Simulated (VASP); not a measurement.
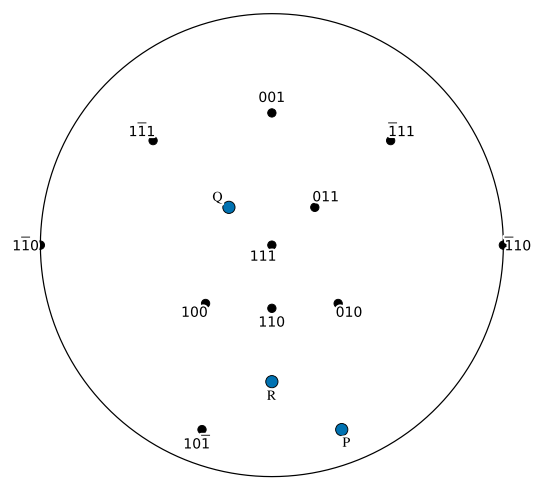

Crystal: CsMgCl3, a cell listed in the Materials Project, as set up for an electronic-structure calculation. Stereographic projection of plane normals (upper hemisphere) centred on (1 1 1). Geometry calculated from the standardised cell; symmetry tolerance 0.002 Å.

a = 7.293 Å, b = 7.293 Å, c = 6.182 Å, α = 90.00°, β = 90.00°, γ = 120.00°.

**Index the poles marked P, Q, R.**

P is (0 1 −1), in four indices (0 1 −1 −1), 80.9° from the centre; Q is (1 0 1), in four indices (1 0 −1 1), 27.8° from the centre; R is (1 1 −1), in four indices (1 1 −2 −1), 61.1° from the centre.

**What is the angle between the normals of (1 0 −1) and (1 −1 1), and what are their d_hkl = 1/|g|?**

105.4°; d = 4.418 Å and 4.418 Å.

The PBE single point behind this (10 atoms in its input) needed 2.9 min of wall time on one MPI rank of Intel Xeon Platinum 8259CL (Skylake/Cascade Lake). Launch command: `mpirun -np 1 vasp_std > vasp.out`. The host was shared, so the time is rough.
